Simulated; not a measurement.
# Band-structure calculation, with input and output: SiS$_{2}$ (part 2 of 2)

SiS$_{2}$ (6 atoms in the cell); DFT, HSE06, plane waves, PAW, no spin polarisation; cutoff 420 eV, 4×4×4 k-mesh, fixed occupations. The structure derives from an entry of the Crystallography Open Database. The geometry comes from this level: r2scan-rvv10 (a point of a series of strains). It belongs to a series of runs on one base structure; here: hydrostatic strain +5.9%.

Geometry of the input (Å; fractional positions):
```
-2.9055  5.1028  2.9249
2.9055  -5.1028  2.9249
2.9055  5.1028  -2.9249
Si 0.7500  0.7500  0.0000
Si 0.2500  0.2500  0.0000
S  0.1098  0.1947  0.3045
S  0.8902  0.8053  0.6955
S  0.6098  0.3053  0.9151
S  0.3902  0.6947  0.0849
```

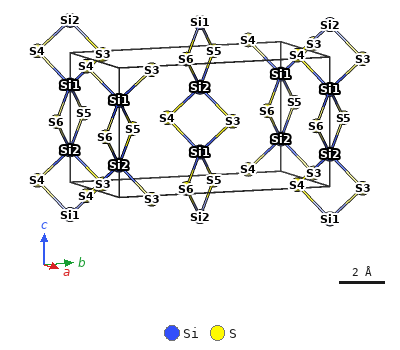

Fig. 1: The input geometry (ball-and-stick view of the cell 2 times as large as that of the calculation, set on its symmetry axes, seen slightly off an axis; neighbours outside the cell are drawn fainter; atoms are numbered from 1 in the order of the input).

What the program printed, continued:
```
SCF iter   1: F=—  HF=-4887.037327 eV  |F-HF|=—  |Δ(HF+E_count)|=         —  Δρ=3.50e-3  dr2=2.77e-2  ethr=4.71e-6  ⟨swp⟩=7.9  Hψ=2041  notcnv=0
preconditioner: auto → none  [insulator: Δε(μ)=4.205 eV  Ē_g=11.285 eV  n_scr=22 (ndim 8)  ℏωp=15.9 eV  f_vac=0.088]
SCF iter   2: F=—  HF=-4887.028702 eV  |F-HF|=—  |Δ(HF+E_count)|=   8.62e-3  Δρ=1.61e-3  dr2=4.59e-3  ethr=4.71e-6  ⟨swp⟩=4.4  Hψ=1498  notcnv=0
SCF iter   3: F=—  HF=-4887.037509 eV  |F-HF|=—  |Δ(HF+E_count)|=   8.81e-3  Δρ=1.02e-3  dr2=1.44e-3  ethr=4.71e-6  ⟨swp⟩=4.3  Hψ=1328  notcnv=0
iter 4 solved again at ethr=3.56e-7 eV; its pass at ethr=4.34e-6 eV (dr2=1.14e-4 eV) is discarded
SCF iter   4: F=—  HF=-4887.037062 eV  |F-HF|=—  |Δ(HF+E_count)|=   4.48e-4  Δρ=3.01e-4  dr2=1.58e-4  ethr=3.56e-7  ⟨swp⟩=3.7  Hψ=1822  notcnv=0
SCF iter   5: F=—  HF=-4887.037033 eV  |F-HF|=—  |Δ(HF+E_count)|=   2.87e-5  Δρ=2.96e-5  dr2=3.78e-5  ethr=3.43e-7  ⟨swp⟩=3.0  Hψ=920  notcnv=0
SCF iter   6: F=—  HF=-4887.037313 eV  |F-HF|=—  |Δ(HF+E_count)|=   2.80e-4  Δρ=1.03e-4  dr2=3.94e-5  ethr=5.55e-9  ⟨swp⟩=6.1  Hψ=1724  notcnv=0  defer=5
SCF iter   7: F=-4887.037300 eV  HF=-4887.037300 eV  |F-HF|=2.73e-9  |Δ(HF+E_count)|=   1.27e-5  Δρ=1.35e-5  dr2=1.27e-6  ethr=5.55e-9  ⟨swp⟩=4.3  Hψ=1523  notcnv=0
SCF 2 stopped early in 7 iterations: F = -4887.037300 eV  dr2 = 1.27e-6
  Residual-converged pass: ⟨swp⟩=3.0  Hψ=1034  notcnv=0  max |occ|·‖R‖ = 6.4e-6 eV (tolerance 6.7e-6 eV)  dr2=1.27e-6  dr2_onsite=9.96e-9  max |Δocc| = 0.0e0
  greatest PAW one-centre occupation: 0.871 electrons in one spin orbital (limit 2), on the S atom at site 5 (counted from 0), in its partial waves of l = 0
hybrid outer 1: dexx = +1.126e-2 eV, tail = 7.57e-6 eV
Exchange kernel: α = 0.2500, screened, ω = 0.2079 Å⁻¹, Wigner–Seitz truncation, v(0) = 1046.7291 eV·Å³, q-mesh 4×4×4, nearest image of the exchange supercell L = 23.24 Å, pair-density grid 24×24×24, without the augmentation charges, whose exchange is taken in its separable form by FFT convolution over the k-point mesh (sized by the pseudopotential files, 36×36×36 at the most), smooth part of the exact exchange by density-matrix convolution
Frozen-core exchange: fock
SCF iter   1: F=—  HF=-4887.037213 eV  |F-HF|=—  |Δ(HF+E_count)|=         —  Δρ=1.98e-5  dr2=8.29e-7  ethr=1.18e-7  ⟨swp⟩=3.9  Hψ=914  notcnv=0
preconditioner: auto → none  [insulator: Δε(μ)=4.192 eV  Ē_g=11.286 eV  n_scr=22 (ndim 8)  ℏωp=15.9 eV  f_vac=0.090]
SCF iter   2: F=—  HF=-4887.037213 eV  |F-HF|=—  |Δ(HF+E_count)|=   2.46e-7  Δρ=7.59e-6  dr2=7.00e-8  ethr=2.31e-9  ⟨swp⟩=4.6  Hψ=1090  notcnv=0  defer=1
SCF iter   3: F=—  HF=-4887.037213 eV  |F-HF|=—  |Δ(HF+E_count)|=   1.61e-7  Δρ=1.24e-6  dr2=6.34e-9  ethr=1.40e-10  ⟨swp⟩=5.7  Hψ=1264  notcnv=0  defer=7
SCF iter   4: F=-4887.037213 eV  HF=-4887.037213 eV  |F-HF|=2.77e-10  |Δ(HF+E_count)|=   1.22e-9  Δρ=4.37e-7  dr2=5.76e-10  ethr=1.45e-11  ⟨swp⟩=3.5  Hψ=1123  notcnv=0  defer=2
SCF 3 converged in 4 iterations: F = -4887.037213 eV  dr2 = 5.76e-10
  Residual-converged pass: ⟨swp⟩=3.0  Hψ=940  notcnv=0  max |occ|·‖R‖ = 7.6e-7 eV (tolerance 7.7e-7 eV)  dr2=5.85e-10  dr2_onsite=1.70e-11  max |Δocc| = 0.0e0
hybrid outer 2: dexx = +2.227e-7 eV, tail = 2.61e-9 eV, Δε = 4.42e-4 eV (about 8.83e-6 eV left of the loop's levels), ΔF = 3.18e-3 eV/Å (tail 2.83e-4)
the search or the solves at the SCF's close seem to have found levels that the self-consistency loop had missed (the run counts 2). By its estimate they hold under 1e-12 electrons; where the run keeps them, the occupations were computed again with them
NSCF: frozen V_eff on 11 k-points
hybrid SCF converged: 2 outer / 11 inner (+3 warm-up), last move |dexx| = 2.23e-7 eV, tail = 2.61e-9 eV
Stability not checked: this state was not tested for a lower state beside it, because the functional holds exact exchange (a hybrid, or Hartree-Fock), whose exchange loop this test does not read (fock_operator; see scf.lower_state_search)
Free energy (F): -4887.037213 eV
Frozen-core exchange: fock
Harris-Foulkes:  -4887.037213 eV  (|F-HF|=2.77e-10)
Internal energy: -4887.037213 eV  (E = F + TS)
E sigma→0 (E₀):  -4887.037213 eV
Fermi energy:    0.808368 eV
--- Per-component energies (eV) ---
  E_band       = -158.407576
  E_kinetic    = 508.432194
  E_local      = -1009.339710  (includes V_loc(G=0)·N_el)
  E_nonlocal   = 161.070694
  E_hartree    = 342.049763
  E_xc         = -401.194581
  E_vxc        = -356.388273  (∫ρ·V_xc dr)
  E_exx        = -56.749298  (= α·E_x^exact, valence–valence)
  E_paw        = -3469.309800  (= ΣΔE_a)
  E_vpaw       = -32.783856  (= ΣTr[D̂ρ^β])
  E_aug_tail   = 0.000017  (compensation charges beyond the density's cutoff)
  E_ewald      = -961.504865
  E_core_change = -0.491627  (= ΣΔE_core)
  E_smearing   = -0.000000  (= −TS)
  E_closure    = -0.000000  (closes the sum)
  Σ components = -4887.037213   (vs F -4887.037213, Δ=0.00e0)
--- Forces (eV/Å), atoms counted from 1 ---
  atom   1  Si     0.00000000     0.00000000     0.00000000
  atom   2  Si     0.00000000     0.00000000     0.00000000
  atom   3  S     -0.14770477    -0.14731344     0.00000000
  atom   4  S      0.14770477     0.14731344    -0.00000000
  atom   5  S      0.14770477    -0.14731344     0.00000000
  atom   6  S     -0.14770477     0.14731344     0.00000000
  max |Σ_I F_I| component: 5.55e-17 eV/Å
--- Stress (GPa, compression-positive) ---
       -0.240884       0.000000       0.000000
        0.000000      -0.285988       0.000000
        0.000000       0.000000      -6.729722
  P = ⅓ Tr σ = -2.4189 GPa (-24.189 kbar)
--- Band table (eV; the first three rows and the last of 18) ---
  k-point 0: bands = ["-14.7434", "-12.7817", "-12.0325", "-11.9648", "-7.4407", "-5.0783", "-3.8606", "-3.1412", "-3.0152", "-1.8629", "-1.8136", "-1.2028", "-0.9411", "0.0532", "0.0826", "0.4421", "5.3151", "5.8457", "6.0033", "7.3120", "8.3162"]
  k-point 1: bands = ["-14.7063", "-12.7826", "-12.0806", "-12.0046", "-7.4449", "-4.9433", "-3.8724", "-3.1015", "-3.0061", "-1.9334", "-1.7341", "-1.2580", "-0.7146", "-0.4554", "0.0286", "0.6383", "5.7600", "6.0291", "6.2799", "6.9654", "7.8461"]
  k-point 2: bands = ["-14.6675", "-12.7824", "-12.1431", "-12.0324", "-7.4489", "-4.7975", "-3.8611", "-3.1366", "-2.9121", "-2.0227", "-1.6518", "-1.3226", "-0.8622", "-0.4507", "-0.0858", "0.7880", "5.9401", "6.1195", "6.6780", "6.9164", "7.7588"]
  k-point 17: bands = ["-14.6568", "-12.8059", "-12.1553", "-12.0389", "-7.5140", "-4.7412", "-3.6459", "-2.9045", "-2.8631", "-1.4739", "-1.4584", "-1.3438", "-0.9872", "-0.9815", "-0.3792", "0.5757", "5.0440", "6.1228", "6.2015", "6.7374", "6.9105"]
```

File bands.tsv:
```
# k_distance	band_0	band_1	band_2	band_3	band_4	band_5	band_6	band_7	band_8	band_9	band_10	band_11	band_12	band_13	band_14	band_15	band_16	band_17	band_18	band_19	band_20
# fermi_ev = 0.808368
# lock_threshold_ev = 1e-6
# [0, 0, 0] at k_distance = 0.000000
# [0.5, -0.5, 0.5] at k_distance = 0.615659
# [0.3310530906, -0.3310530906, 0.6689469094] at k_distance = 0.981006
# [-0.3310530906, 0.3310530906, 0.3310530906] at k_distance = 1.689471
# [0.3321356756, 0.3321356756, -0.3321356756] at k_distance = 2.700207
# [0.6678643244, -0.3321356756, 0.3321356756] at k_distance = 3.409830
# [0, 0.5, 0] at k_distance = 4.247948
# [0.25, 0.25, 0.25] at k_distance = 4.555777
# [0.5, 0, 0] at k_distance = 5.096401
# [0.260417, -0.260417, -0.270833] at k_distance = 5.943231
# [0.375, 0.385417, -0.385417] at k_distance = 6.941755
# levels_relative_to = fermi_ev
# free_energy_ev = -4887.037213
# largest_residual_norms_ev = 1.645e-4 1.966e-4 1.825e-4 1.948e-4 3.197e-4 4.819e-4 8.484e-4 9.582e-4 6.960e-4 6.605e-4 7.554e-4 7.572e-4 1.029e-3 9.172e-4 7.715e-4 1.095e-3 1.241e-3 1.837e-3 1.501e-3 2.261e-3 1.650e-3
0.000000	-15.551784	-13.590034	-12.840858	-12.773166	-8.249040	-5.886676	-4.668921	-3.949589	-3.823539	-2.671245	-2.621939	-2.011139	-1.749424	-0.755208	-0.725762	-0.366309	4.506749	5.037313	5.194897	6.503619	7.507788
0.615659	-15.465166	-13.614261	-12.963654	-12.847305	-8.322410	-5.549542	-4.454296	-3.712854	-3.671491	-2.282245	-2.266810	-2.152141	-1.795586	-1.789889	-1.187585	-0.232676	4.235677	5.314460	5.393096	5.929057	6.102127
0.981006	-15.462206	-13.600545	-12.916685	-12.904636	-8.282374	-5.523260	-4.629731	-3.833412	-3.721811	-2.492930	-2.488375	-2.147969	-1.923139	-1.442538	-0.902941	-0.042218	4.761105	5.146758	5.884537	6.231032	6.711505
1.689471	-15.462206	-13.600545	-12.916685	-12.904636	-8.282374	-5.523260	-4.629731	-3.833412	-3.721811	-2.492930	-2.488375	-2.147969	-1.923139	-1.442538	-0.902941	-0.042218	4.761105	5.146758	5.884537	6.231032	6.711505
2.700207	-15.108515	-14.281662	-12.921647	-12.818506	-7.205623	-5.946440	-4.419622	-4.401088	-4.262807	-3.127021	-1.712760	-1.619308	-1.461227	-1.115270	-0.994785	-0.706200	4.170157	4.605586	5.378754	5.511125	7.098807
3.409830	-15.108515	-14.281662	-12.921647	-12.818506	-7.205623	-5.946440	-4.419622	-4.401088	-4.262807	-3.127021	-1.712760	-1.619308	-1.461227	-1.115270	-0.994785	-0.706200	4.170157	4.605586	5.378754	5.511125	7.098807
4.247948	-14.715477	-14.715477	-12.880822	-12.880822	-6.503858	-6.503858	-4.649222	-4.649222	-3.811143	-3.811143	-1.654479	-1.654479	-1.033365	-1.033365	-0.628863	-0.628863	4.384278	4.384278	5.387405	5.387405	7.077343
4.555777	-14.715432	-14.715432	-12.880995	-12.880995	-6.498106	-6.498106	-4.648874	-4.648874	-3.843484	-3.843484	-1.588256	-1.588256	-0.980289	-0.980289	-0.722518	-0.722518	4.471892	4.471892	5.245436	5.245436	7.014410
5.096401	-14.743286	-14.743286	-12.841190	-12.841190	-6.462852	-6.462852	-4.551842	-4.551842	-3.892702	-3.892702	-1.658338	-1.658338	-1.063584	-1.063584	-0.833212	-0.833212	4.465701	4.465701	5.576945	5.576945	7.148197
5.943231	-15.471914	-13.593663	-12.920168	-12.879932	-8.261307	-5.570255	-4.698057	-3.882106	-3.771420	-2.605293	-2.589156	-2.128105	-1.794845	-1.215798	-0.945663	0.002088	5.099693	5.211530	6.000906	6.128232	6.797569
6.941755	-15.280799	-13.997738	-12.940367	-12.831153	-7.690574	-5.742265	-4.445236	-4.203300	-4.076167	-2.724779	-1.816711	-1.798876	-1.591640	-1.465155	-1.082683	-0.496702	4.130209	4.831531	5.298059	5.776350	6.642775
```

Results in brief:

- outcome: converged
- space group (tolerance 0.01 Å): Ibam (72)
- electrons treated: 32
- free energy: −4887.0372 eV
- Fermi energy: 0.808 eV
- gap on the k-point mesh: 4.19 eV
- pressure: −2.42 GPa
- largest force (length of the vector): 0.209 eV/Å
- hardware: 4 threads of Intel Xeon (Granite Rapids), 96 GiB of memory available, shared host
- wall time: 57 s (CPU time 3.4 min)
- peak memory: 2.9 GiB

Remarks:

The program warns: the exchange loop's threshold is looser than advised for the stress; the SCF threshold is looser than advised for the printed stress.
